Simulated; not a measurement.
The input:

```
crystal:
  lattice:
    - [3.7538614087, 0.0, 0.0]
    - [-1.8769307043, 3.2509393422, 0.0]
    - [0.0, 0.0, 16.1141381679]
  atoms:
    - { symbol: Ga, position: [0.3333333333, 0.6666666667, 0.1745426764] }
    - { symbol: Ga, position: [0.6666666667, 0.3333333333, 0.6745426764] }
    - { symbol: Ga, position: [0.3333333333, 0.6666666667, 0.3254573236] }
    - { symbol: Ga, position: [0.6666666667, 0.3333333333, 0.8254573236] }
    - { symbol: Se, position: [0.3333333333, 0.6666666667, 0.6026786772] }
    - { symbol: Se, position: [0.6666666667, 0.3333333333, 0.1026786772] }
    - { symbol: Se, position: [0.3333333333, 0.6666666667, 0.8973213228] }
    - { symbol: Se, position: [0.6666666667, 0.3333333333, 0.3973213228] }
kpoints:
  mp_grid: { grid: [12, 12, 2] }
  band_path:
    path:
      - [[0.0, 0.0, 0.0], [0.5, -2.112322214872e-17, 0.0], [0.3333333333333, 0.3333333333333, 0.0], [0.0, 0.0, 0.0], [0.0, 0.0, 0.5], [0.5, -2.112322214872e-17, 0.5], [0.3333333333333, 0.3333333333333, 0.5], [0.0, 0.0, 0.5]]
      - [[0.5, -2.112322214872e-17, 0.5], [0.5, -2.112322214872e-17, 0.0]]
      - [[0.3333333333333, 0.3333333333333, 0.5], [0.3333333333333, 0.3333333333333, 0.0]]
    npoints: 10
hamiltonian:
  xc: pbe
scf:
  occupations: { method: fermi_dirac, width: 0.02 }
  n_extra_bands: 6
output:
  forces: true
  stress: true
  eigenvalues: true
```

System: GaSe, space group P6_3/mmc (No. 194), 8 atoms in the cell, relaxed with r2SCAN+rVV10.

Method: PBE, built-in PAW set, no spin polarisation, no spin-orbit coupling, 12×12×2 k mesh, 420 eV cutoff, Fermi-Dirac smearing of 0.02 eV.

Predict the main features of the density of states.

There is a gap; over the k points computed it is 0.99 eV (direct to within 0.02 eV). Within the window shown, the tallest peak of the filled states lies 2.4 eV under the valence-band top, at about 8.2 states per eV and cell.

Spin-orbit coupling is left out, which matters for Se. LDA, GGA and most meta-GGA functionals understate gaps. The cell is at 3 GPa in this functional.

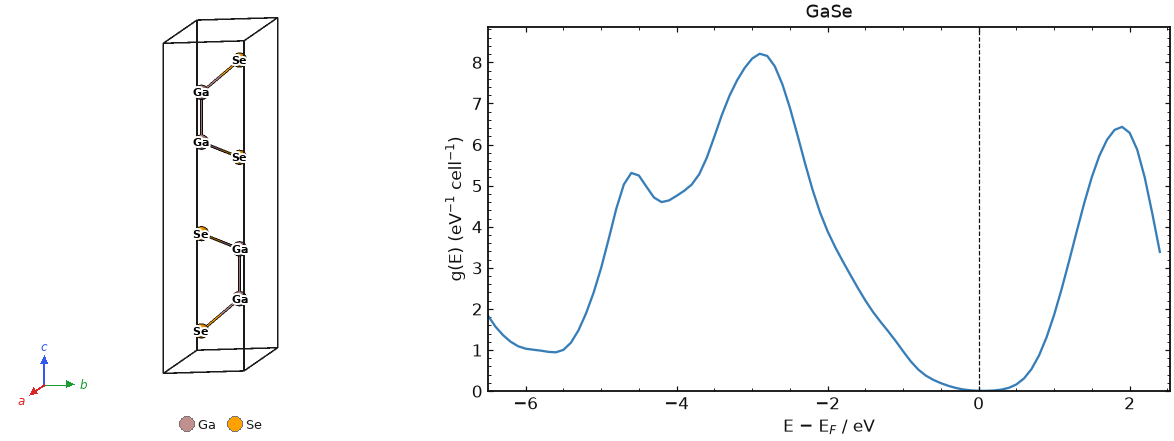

Density of states, beside the structure. Energies are counted from the Fermi level. The DOS curve is built from the levels of the k mesh with Gaussians 0.55 eV wide, which also blur the band edges; ripples of that width can come from the mesh.

Timing: the PBE band structure behind this (8 atoms in its input) took 18 s of wall time on 2 threads of AMD EPYC 7R13 (Zen 3). The command was `dft run input.yaml --threads 2 --pin off --max-ram 20275MiB --backend cpu --events-out ev --progress --plain --runs-dir out`. The host was shared, so the time is rough. The program was a development build.
